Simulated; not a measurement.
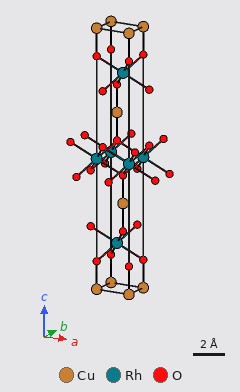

Crystalline CuRhO₂ (built on the database structure type), before the relaxation. The picture is a ball-and-stick view of the conventional cell (3 times the calculation's cell), seen slightly off an axis. Lengths and directions refer to the drawn axes.

The calculation used an electronic-structure code, DFT, PBEsol, plane waves, PAW.

Input file:
```yaml
crystal:
  lattice:
    - [1.5429545228, 0.8908252091, 5.6884466196]
    - [-1.5429545228, 0.8908252091, 5.6884466196]
    - [0.0, -1.7816504181, 5.6884466196]
  atoms:
    - { symbol: Cu, position: [0.0, 0.0, 0.0] }
    - { symbol: Rh, position: [0.5, 0.5, 0.5] }
    - { symbol: O, position: [0.892841, 0.892841, 0.892841] }
    - { symbol: O, position: [0.107159, 0.107159, 0.107159] }
kpoints:
  mp_grid: { grid: [8, 8, 8] }
hamiltonian:
  xc: pbesol
scf:
  occupations: { method: fermi_dirac, width: 0.03 }
relax:
  f_tol: 0.01
  cell: {}
  max_steps: 120
```

Command:
```bash
dft run input.yaml --threads 2 --pin off --max-ram 20275MiB --backend cpu --events-out ev --progress --plain --runs-dir out
```

Q: Predict the outcome.

A: The largest moves relative to the cell, 0.008 Å, are those of O3 and O4. O3 goes along −c. Cu and Rh stay in place. The drawn cell changes as follows: a = b 3.086 → 3.071 Å (−0.5 %), c 17.065 → 16.915 Å (−0.9 %); the volume changes by −1.8 %. Near-neighbour distances that change, for instance: Rh2–O3 2.051 → 2.035 Å, Cu1–O3 1.829 → 1.821 Å. The space group stays R-3m (No. 166). Over 5 accepted moves (7 points after the start) the energy falls by 12.6 meV per cell of the calculation. Largest force component: 0.2 eV/Å at the start, 0.00011 eV/Å at the end. The pressure goes from −3.90 to 0.00 GPa. At 2 points the geometry stayed and the basis and grid were re-selected for the new cell (energy shift of 3.1 meV per cell of the calculation at most each time). The run took 10 s on 2 threads of AMD EPYC 7R13 Processor (Zen 3), with other jobs on the host, peak memory 0.62 GiB.

After the run, drawn alike:

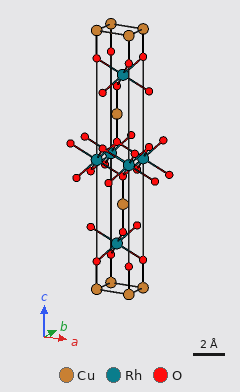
